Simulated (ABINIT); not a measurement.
## Fields calculation of W (part 1 of 2)

The run: fields calculation of W (Fm-3m, 1 atom in the cell). Method and program: Kohn-Sham DFT of a periodic cell, BP86 with D3, DFT+U, JTH PAW PBE v2.0, spin-polarised (ABINIT 10.8.3).

The structure derives from an entry of the Crystallography Open Database.

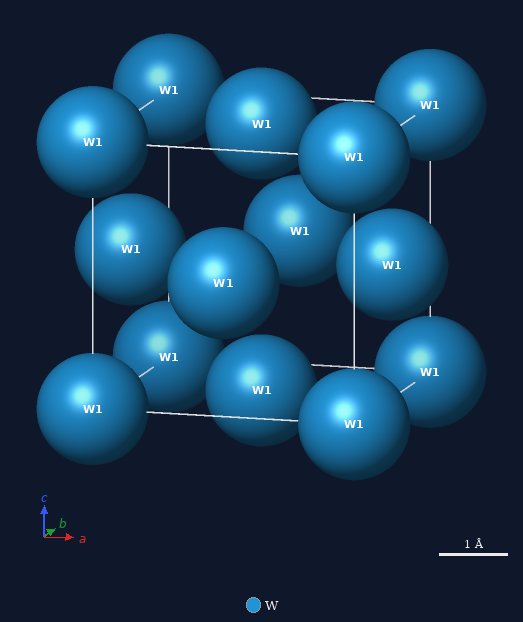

The input geometry (spheres-only view of the cell 4 times as large as that of the calculation, set on its symmetry axes, seen slightly off an axis; atoms are numbered from 1 in the order of the input).

Results in brief

- outcome: converged
- space group (tolerance 0.01 Å): Fm-3m (225)
- electrons treated: 14
- free energy: −1877.5808 eV
- Fermi energy: 9.008 eV
- gap on the k-point mesh: none (metallic)
- net moment of the cell: 0.00 μB
- pressure: −12.36 GPa
- largest force (length of the vector): under 0.001 eV/Å
- hardware: 1 thread of Intel Xeon (Granite Rapids), 64 GiB of memory available, shared host
- wall time: 10 s
- peak memory: 0.12 GiB

Remarks

Points of doubt noted for this run: libxc opposed gradients. Spin–orbit coupling is left out, which matters for W. The cell is under a tension of 12.4 GPa at this level, so it is not at its volume of zero pressure.

Input file
```
pp_dirpath "./"
pseudos "W.GGA_PBE-JTH.xml"

structure "poscar:POSCAR"
natom 1

ecut 408.170794 eV
pawecutdg 30.0

kptopt 1
ngkpt 11 11 11
nshiftk 1
shiftk 0.0 0.0 0.0

ixc -106132
vdw_xc 6

nband 11
occopt 7
tsmear 0.00367493

nsppol 2
spinat
     0.0000000000     0.0000000000     0.3000000000

usepawu 4
lpawu 2
upawu 3.5 eV
jpawu 0.0 eV

nstep 100
tolvrs 1.0e-9

iomode 3
prtwf 0
prteig 0
prtebands 0
prtden 1
prtvha 1
prtvclmb 1
prtpot 1
```

File POSCAR
```
W
1.0
    0.0000000000      2.0300000000      2.0300000000
    2.0300000000      0.0000000000      2.0300000000
    2.0300000000      2.0300000000      0.0000000000
W
1
Direct
    0.0000000000      0.0000000000      0.0000000000  W
```

Run as:
```bash
abinit run.abi > log 2>&1
```

What the program printed
```
.Version 10.8.3 of ABINIT
 Symmetries : space group Fm -3 m (#225); Bravais cF (face-center cubic)
================================================================================
 Values of the parameters that define the memory need of the present run
     intxc =       0    ionmov =       0      iscf =      17    lmnmax =      18
     lnmax =       6     mgfft =      20  mpssoang =       3    mqgrid =    3001
     natom =       1  nloc_mem =       2    nspden =       2   nspinor =       1
    nsppol =       2      nsym =      48    n1xccc =       1    ntypat =       1
    occopt =       7   xclevel =       2
       mpw =         322          nfft =        8000          nkpt =          56
 PAW method is used; the additional fine FFT grid is defined by:
   mgfftf=        30    nfftf =     27000
================================================================================
================================================================================

--------------------------------------------------------------------------------
------------- Echo of variables that govern the present computation ------------
--------------------------------------------------------------------------------
 -outvars: echo values of preprocessed input variables --------
            acell      1.0000000000E+00  1.0000000000E+00  1.0000000000E+00 Bohr
              amu      1.83850000E+02
             ecut      1.50000000E+01 Hartree
                       outvar_i_n : Printing only first  50 k-points.
              ixc     -106132
                       outvar_i_n : Printing only first  50 k-points.
         kptrlatt       11    0    0      0   11    0      0    0   11
          kptrlen      5.96763961E+01
            lpawu           2
            natom           1
            nband          11
            ngfft          20      20      20
          ngfftdg          30      30      30
             nkpt          56
           nspden           2
           nsppol           2
            nstep         100
             nsym          48
           ntypat           1
                       prtocc : prtvol=0, do not print more k-points.
                       1.000000  1.000000  1.000000  1.000000  1.000000  1.000000
                       1.000000  0.000000  0.000000  0.000000  0.000000
                       1.000000  1.000000  1.000000  1.000000  1.000000  1.000000
                       1.000000  0.000000  0.000000  0.000000  0.000000
                       1.000000  1.000000  1.000000  1.000000  1.000000  1.000000
                       1.000000  0.000000  0.000000  0.000000  0.000000
                       1.000000  1.000000  1.000000  1.000000  1.000000  1.000000
                       1.000000  0.000000  0.000000  0.000000  0.000000
                       1.000000  1.000000  1.000000  1.000000  1.000000  1.000000
                       1.000000  0.000000  0.000000  0.000000  0.000000
                       1.000000  1.000000  1.000000  1.000000  1.000000  1.000000
                       1.000000  0.000000  0.000000  0.000000  0.000000
                       1.000000  1.000000  1.000000  1.000000  1.000000  1.000000
                       1.000000  0.000000  0.000000  0.000000  0.000000
                       1.000000  1.000000  1.000000  1.000000  1.000000  1.000000
                       1.000000  0.000000  0.000000  0.000000  0.000000
                       1.000000  1.000000  1.000000  1.000000  1.000000  1.000000
                       1.000000  0.000000  0.000000  0.000000  0.000000
                       1.000000  1.000000  1.000000  1.000000  1.000000  1.000000
                       1.000000  0.000000  0.000000  0.000000  0.000000
                       1.000000  1.000000  1.000000  1.000000  1.000000  1.000000
                       1.000000  0.000000  0.000000  0.000000  0.000000
                       1.000000  1.000000  1.000000  1.000000  1.000000  1.000000
                       1.000000  0.000000  0.000000  0.000000  0.000000
                       1.000000  1.000000  1.000000  1.000000  1.000000  1.000000
                       1.000000  0.000000  0.000000  0.000000  0.000000
                       1.000000  1.000000  1.000000  1.000000  1.000000  1.000000
                       1.000000  0.000000  0.000000  0.000000  0.000000
                       1.000000  1.000000  1.000000  1.000000  1.000000  1.000000
                       1.000000  0.000000  0.000000  0.000000  0.000000
                       1.000000  1.000000  1.000000  1.000000  1.000000  1.000000
                       1.000000  0.000000  0.000000  0.000000  0.000000
                       1.000000  1.000000  1.000000  1.000000  1.000000  1.000000
                       1.000000  0.000000  0.000000  0.000000  0.000000
                       1.000000  1.000000  1.000000  1.000000  1.000000  1.000000
                       1.000000  0.000000  0.000000  0.000000  0.000000
                       1.000000  1.000000  1.000000  1.000000  1.000000  1.000000
                       1.000000  0.000000  0.000000  0.000000  0.000000
                       1.000000  1.000000  1.000000  1.000000  1.000000  1.000000
                       1.000000  0.000000  0.000000  0.000000  0.000000
                       1.000000  1.000000  1.000000  1.000000  1.000000  1.000000
                       1.000000  0.000000  0.000000  0.000000  0.000000
                       1.000000  1.000000  1.000000  1.000000  1.000000  1.000000
                       1.000000  0.000000  0.000000  0.000000  0.000000
                       1.000000  1.000000  1.000000  1.000000  1.000000  1.000000
                       1.000000  0.000000  0.000000  0.000000  0.000000
                       1.000000  1.000000  1.000000  1.000000  1.000000  1.000000
                       1.000000  0.000000  0.000000  0.000000  0.000000
                       1.000000  1.000000  1.000000  1.000000  1.000000  1.000000
                       1.000000  0.000000  0.000000  0.000000  0.000000
                       1.000000  1.000000  1.000000  1.000000  1.000000  1.000000
                       1.000000  0.000000  0.000000  0.000000  0.000000
                       1.000000  1.000000  1.000000  1.000000  1.000000  1.000000
                       1.000000  0.000000  0.000000  0.000000  0.000000
                       1.000000  1.000000  1.000000  1.000000  1.000000  1.000000
                       1.000000  0.000000  0.000000  0.000000  0.000000
                       1.000000  1.000000  1.000000  1.000000  1.000000  1.000000
                       1.000000  0.000000  0.000000  0.000000  0.000000
                       1.000000  1.000000  1.000000  1.000000  1.000000  1.000000
                       1.000000  0.000000  0.000000  0.000000  0.000000
                       1.000000  1.000000  1.000000  1.000000  1.000000  1.000000
                       1.000000  0.000000  0.000000  0.000000  0.000000
                       1.000000  1.000000  1.000000  1.000000  1.000000  1.000000
                       1.000000  0.000000  0.000000  0.000000  0.000000
                       1.000000  1.000000  1.000000  1.000000  1.000000  1.000000
                       1.000000  0.000000  0.000000  0.000000  0.000000
                       1.000000  1.000000  1.000000  1.000000  1.000000  1.000000
                       1.000000  0.000000  0.000000  0.000000  0.000000
                       1.000000  1.000000  1.000000  1.000000  1.000000  1.000000
                       1.000000  0.000000  0.000000  0.000000  0.000000
                       1.000000  1.000000  1.000000  1.000000  1.000000  1.000000
                       1.000000  0.000000  0.000000  0.000000  0.000000
                       1.000000  1.000000  1.000000  1.000000  1.000000  1.000000
                       1.000000  0.000000  0.000000  0.000000  0.000000
                       1.000000  1.000000  1.000000  1.000000  1.000000  1.000000
                       1.000000  0.000000  0.000000  0.000000  0.000000
                       1.000000  1.000000  1.000000  1.000000  1.000000  1.000000
                       1.000000  0.000000  0.000000  0.000000  0.000000
                       1.000000  1.000000  1.000000  1.000000  1.000000  1.000000
                       1.000000  0.000000  0.000000  0.000000  0.000000
                       1.000000  1.000000  1.000000  1.000000  1.000000  1.000000
                       1.000000  0.000000  0.000000  0.000000  0.000000
                       1.000000  1.000000  1.000000  1.000000  1.000000  1.000000
                       1.000000  0.000000  0.000000  0.000000  0.000000
                       1.000000  1.000000  1.000000  1.000000  1.000000  1.000000
                       1.000000  0.000000  0.000000  0.000000  0.000000
                       1.000000  1.000000  1.000000  1.000000  1.000000  1.000000
                       1.000000  0.000000  0.000000  0.000000  0.000000
                       1.000000  1.000000  1.000000  1.000000  1.000000  1.000000
                       1.000000  0.000000  0.000000  0.000000  0.000000
                       1.000000  1.000000  1.000000  1.000000  1.000000  1.000000
                       1.000000  0.000000  0.000000  0.000000  0.000000
                       1.000000  1.000000  1.000000  1.000000  1.000000  1.000000
                       1.000000  0.000000  0.000000  0.000000  0.000000
                       1.000000  1.000000  1.000000  1.000000  1.000000  1.000000
                       1.000000  0.000000  0.000000  0.000000  0.000000
                       1.000000  1.000000  1.000000  1.000000  1.000000  1.000000
                       1.000000  0.000000  0.000000  0.000000  0.000000
                       1.000000  1.000000  1.000000  1.000000  1.000000  1.000000
                       1.000000  0.000000  0.000000  0.000000  0.000000
                       prtocc : prtvol=0, do not print more k-points.
           occopt           7
        pawecutdg      3.00000000E+01 Hartree
         pawxcdev           0
        prtebands           0
           prteig           0
           prtpot           1
         prtvclmb           1
           prtvha           1
            prtwf           0
            rprim      0.0000000000E+00  3.8361440356E+00  3.8361440356E+00
                       3.8361440356E+00  0.0000000000E+00  3.8361440356E+00
                       3.8361440356E+00  3.8361440356E+00  0.0000000000E+00
          spgroup         225
           spinat      0.0000000000E+00  0.0000000000E+00  3.0000000000E-01
           tolvrs      1.00000000E-09
           tsmear      3.67493000E-03 Hartree
            typat      1
            upawu      1.28622628E-01 Hartree
          usepawu           4
           useylm           1
           vdw_xc           6
                       outvars : Printing only first  50 k-points.
            znucl       74.00000

================================================================================

 chkinp: Checking input parameters for consistency.
```
